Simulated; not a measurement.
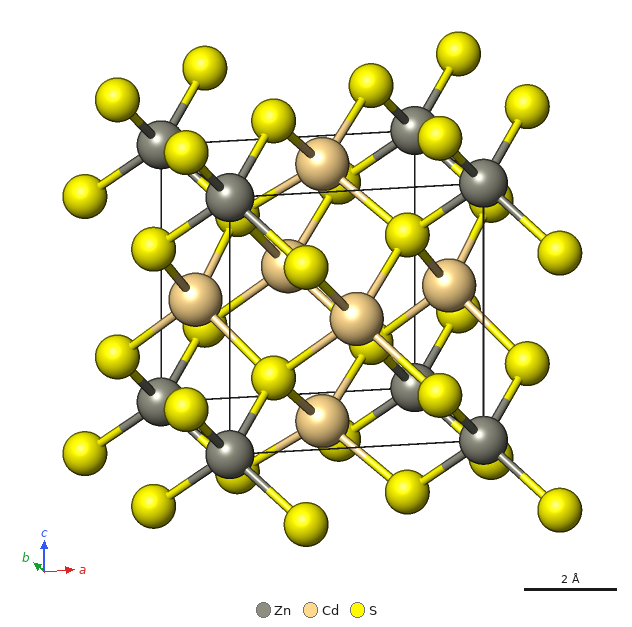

A ball-and-stick rendering, viewed slightly off an axis. One conventional unit cell is framed, with atoms on its boundary repeated. The first bonded neighbours in the surrounding cells are also shown.

ZnCd$_{3}$S$_{4}$, space group P-43m (No. 215), a = 5.75 Å, b = 5.75 Å, c = 5.75 Å, α = 90.00°, β = 90.00°, γ = 90.00°.

Level of theory and settings: unnamed code, DFT, r2SCAN, plane waves, PAW, an energy cutoff of 500 eV, a 4×4×4 k-point grid, no spin polarisation.

Question: What is the electronic character?

Answer: A semiconductor at this level, with a gap of 1.74 eV, direct.

Question: How far is the cell from zero pressure?

Answer: The computed pressure is 0.0 GPa, close to zero.

Provenance: a structure listed in the Materials Project. Earlier steps of the study, as a rule a relaxation of our own, may have changed the cell and positions, so they can lie some per cent off the listed ones. An electronic-structure calculation with the program was run on it.

The r2SCAN single point behind this (8 atoms in its input) took 6.6 s of wall time on 4 threads of Arm Neoverse V2, with a peak memory of 0.89 GiB. The host was shared, and the program was a development build.
